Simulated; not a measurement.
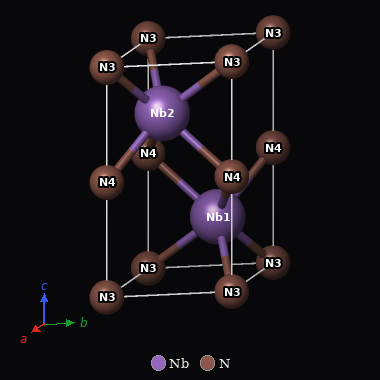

The system is NbN (P6_3/mmc, No. 194; 4 atoms in the cell); the picture shows the reference structure. The energy is mapped over volume and the cell's shape. First axis: volume per atom. Second axis: c/a of the conventional cell. Nothing is relaxed (symmetry fixes all fractional coordinates). The scan uses a 7 × 7 grid. Points are written as (first, second). All energies are given in meV/atom relative to the lowest grid point. These are results of DFT PBEsol, scalar-relativistic, plane waves, PAW, not measurements. Settings: cutoff 520 eV, k-mesh 18×18×8 in the order of the run's cell vectors, gaussian smearing 0.15 eV, no spin polarisation.

Its coordinates:

```
CELL_PARAMETERS angstrom
2.95819 0.00000 0.00000
-1.47909 2.56187 0.00000
0.00000 0.00000 5.50889
ATOMIC_POSITIONS crystal
Nb 0.33333 0.66667 0.25000
Nb 0.66667 0.33333 0.75000
N 0.00000 0.00000 0.00000
N 0.00000 0.00000 0.50000
```

Range: volume per atom from 9.19 to 11.69 Å³; c/a of the conventional cell from 1.651 to 2.101.

What will the energy surface look like?

The lowest grid point is at (10.44 Å³, 1.862). No other kind of well shows on this grid. The highest grid point, (9.19 Å³, 2.101), lies 368 meV/atom above the lowest. Round the minimum the two coordinates are nearly uncoupled.

```tsv
c/a of the conventional cell ↓, volume per atom →	9.19	9.60	10.02	10.44	10.86	11.27	11.69
2.101	368	247	180	157	169	211	275
2.018	275	156	91	70	84	128	195
1.939	219	101	37	17	34	78	147
1.862	201	83	19	0	17	62	131
1.789	219	100	36	16	33	77	146
1.718	270	150	85	63	78	122	189
1.651	351	229	161	138	150	192	256
```

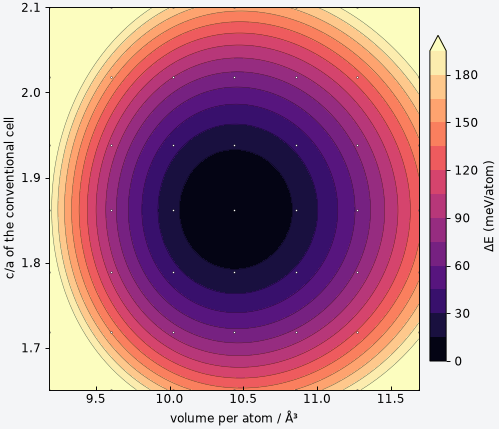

In the figure: filled contours, dots at the grid points, one colour for all values above the top of the scale. Between grid points the surface is interpolated.

Time for the 49 points that were run: 10 min on 2 threads of Arm Neoverse N1 (shared host).

PAW datasets: the set soft_1.
